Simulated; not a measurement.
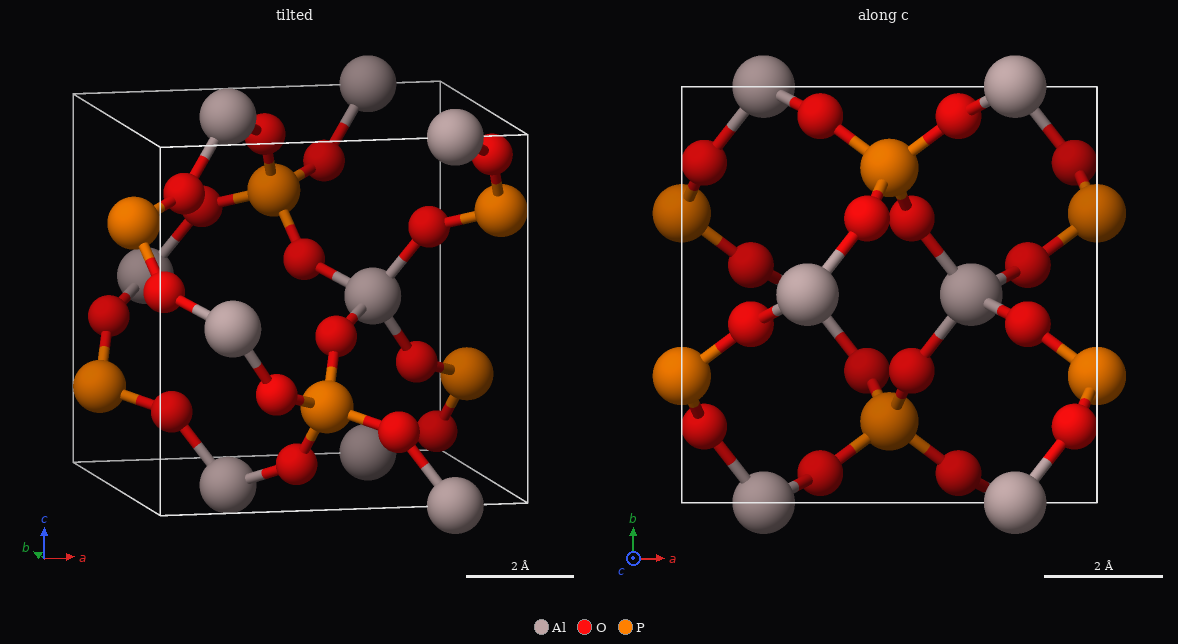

Ball-and-stick representation of a periodic structure, projected slightly off an axis and along the c axis. The conventional unit cell is drawn as a box. Cell: a = 7.09 Å, b = 7.11 Å, c = 6.99 Å, α = 90.00°, β = 90.00°, γ = 90.00°.

It derives from a structure as deposited in the Crystallography Open Database, scaled to 98.7 % of the listed volume. Atoms and cell were optimised with DFT, PAW plane waves, r2SCAN.

> Describe the arrangement of the atoms.

Chemical formula AlPO$_{4}$. Its lattice is base-centred orthorhombic, its space group C222_1 (No. 20). One cell contains 4 Al, 4 P, 16 O, 24 atoms in all. Each Al has four O in a tetrahedral arrangement at about 1.7 Å. Around each O lies one P and one Al in a bent arrangement (about 1.5 Å to P, 1.7 Å to Al). P bonds to four O in a tetrahedral arrangement at about 1.5 Å. The bonds build a three-dimensional framework.

Level of theory and settings: unnamed code, DFT, PAW plane waves, r2SCAN, a 500 eV plane-wave basis, k-points about 0.30 Å⁻¹ apart, Fermi-Dirac smearing of 0.05 eV, no spin polarisation.

> Is it a metal or an insulator at this level of theory?

An insulator at this level, with a gap of 6.31 eV on the k-mesh.

> What are the atomic charges by Bader's partition?

Al +2.60 e; P +3.95 e; O -1.64 e.

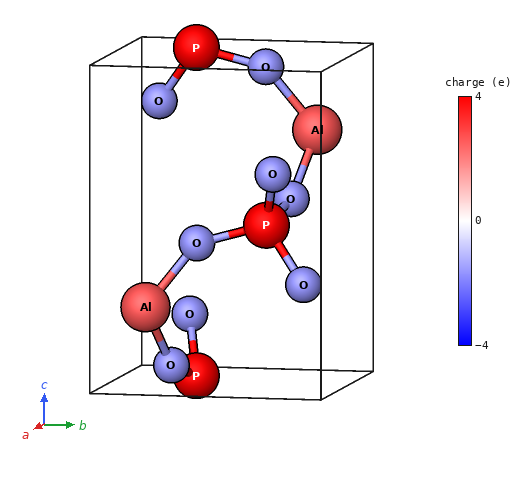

The atoms coloured by those charges. The run's cell of 12 atoms is drawn, so axes and origin can differ from the first picture.

> Do the forces and the stress vanish for this geometry?

Yes. The largest force is 0.01 eV/Å. The pressure is 0.0 GPa, close to zero.

Run time: the run behind this (12 atoms in its input) took 4.1 min (wall time) on 2 threads (processor not recorded). Command: `dft run input.yaml --threads 2 --pin off --max-ram 2560MiB --backend cpu --events-out ev --progress --plain --runs-dir out`. The program was a development build.
